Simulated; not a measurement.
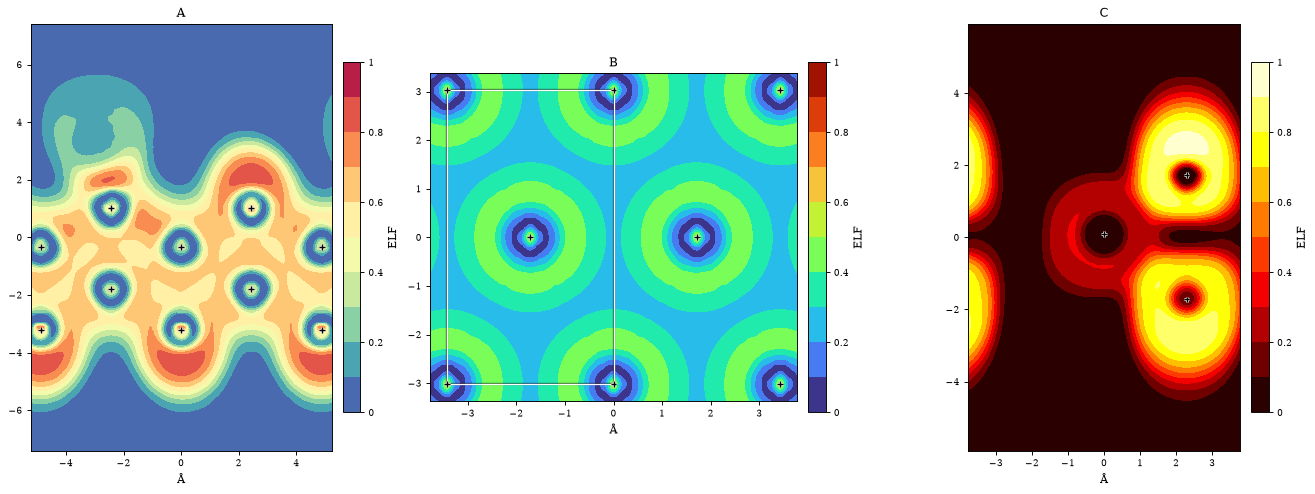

The ELF of 3 systems, each on a plane through atoms (crosses mark nuclei in the plane).

Method: DFT PBE+D3(BJ), scalar-relativistic, plane waves, PAW.

System 1: Al₁₆Cu (slab), the (110) plane of the calculation cell, a cut from vacuum to vacuum. Not relaxed (largest force 1.0 eV/Å); computed without spin polarisation.

System 2: SnSeS (slab), the (110) plane of the calculation cell, a cut from vacuum to vacuum. Not relaxed (largest force 0.8 eV/Å).

```yaml
crystal:
  lattice:
    - [3.96400, 0.00000, 0.00000]
    - [-1.98200, 3.43292, 0.00000]
    - [0.00000, 0.00000, 32.00000]
  atoms:
    - { symbol: Sn, position: [0.00000, 0.00000, 0.50176] }
    - { symbol: S, position: [0.33333, 0.66667, 0.55305] }
    - { symbol: Se, position: [0.33333, 0.66667, 0.44527] }
```

System 3: Bi, the (101) plane of the conventional cell. Space group I4/mmm; a cell that goes back to a database of computed crystals (as listed there, or changed since), not necessarily the ambient phase; computed pressure about 2 GPa in this cell; computed without spin polarisation.

> Which map belongs to which system?

Panel A is system 1, Al₁₆Cu: the plane holds Al. Al–Al (2.82 Å): the ELF peaks at about 0.70 between the atoms. Panel B is system 3, Bi: the plane holds Bi. Bi–Bi (3.43 Å): the ELF is about 0.25 at the midpoint: no localised pair shows between them. Panel C is system 2, SnSeS: the plane holds Sn, S and Se. Sn–S (2.82 Å): the ELF peaks at about 0.90 in the valence shell of S, 0.8 Å from its nucleus, and is about 0.55 at the midpoint.

Timing: 3 timed runs behind this (PBE+D3(BJ) single point) needed 6.1 to 46 s of wall time each, on one thread of Intel Xeon 6975P-C (Granite Rapids) or Intel Xeon Platinum 8488C (Sapphire Rapids). Launch command of the longest: `dft run input.yaml --threads 1 --pin off --max-ram 3072MiB --backend cpu --events-out ev --progress --plain --runs-dir out`. The hosts were shared, and the program was a development build.
